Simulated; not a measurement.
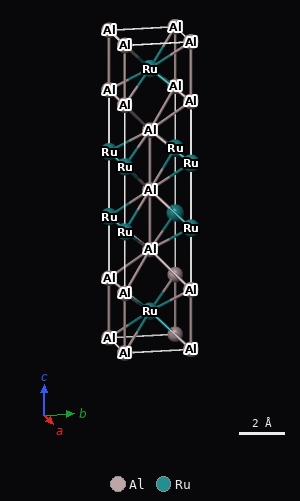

Normal modes of solid Al$_{3}$Ru$_{2}$, space group I4/mmm (No. 139), at the zone centre. Style: ball-and-stick. Shown: the conventional cell (2 times the calculation's cell), slightly off an axis. Lengths and directions refer to the drawn axes.

Level of theory: DFT LDA, scalar-relativistic, plane waves, PAW. Settings: plane-wave cutoff 420 eV; k-point mesh 16 × 16 × 16; occupations fermi dirac; smearing width 0.15 eV; no spin polarisation.

The frequencies depend somewhat on the k-mesh and the smearing.

### List the optical modes.

The calculation's cell holds 5 atoms, so there are 12 optical modes, in 8 levels. The optical modes span 2E_g + 2A₁g + 2E_u + 2A₂u. No level is unstable.

```tsv
level	symmetry	frequency (cm⁻¹)	activity
1	E_g	148	Raman-active
2	A₁g	185	Raman-active
3	E_u	263	infrared-active
4	A₂u	269	infrared-active
5	E_u	297	infrared-active
6	E_g	360	Raman-active
7	A₁g	400	Raman-active
8	A₂u	403	infrared-active
```

In this calculation the crystal has no gap, so free carriers would screen its infrared response.

The modes drawn as arrows (one member of each degenerate set), 6 of the levels:

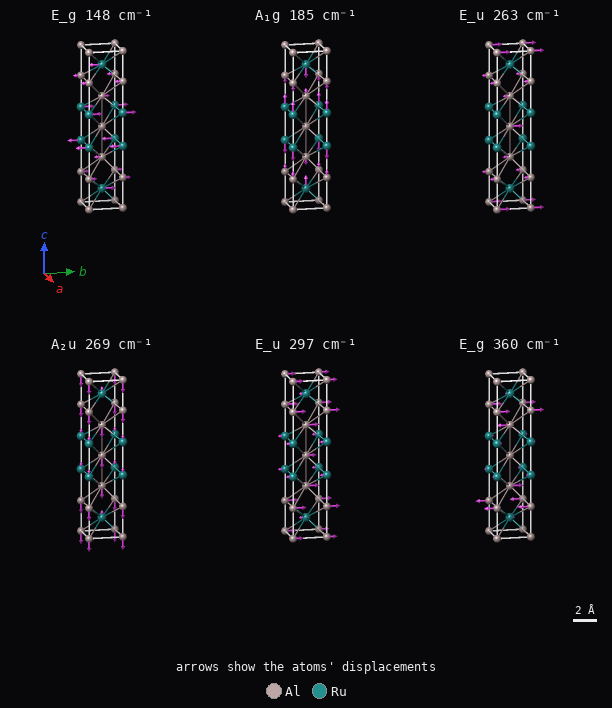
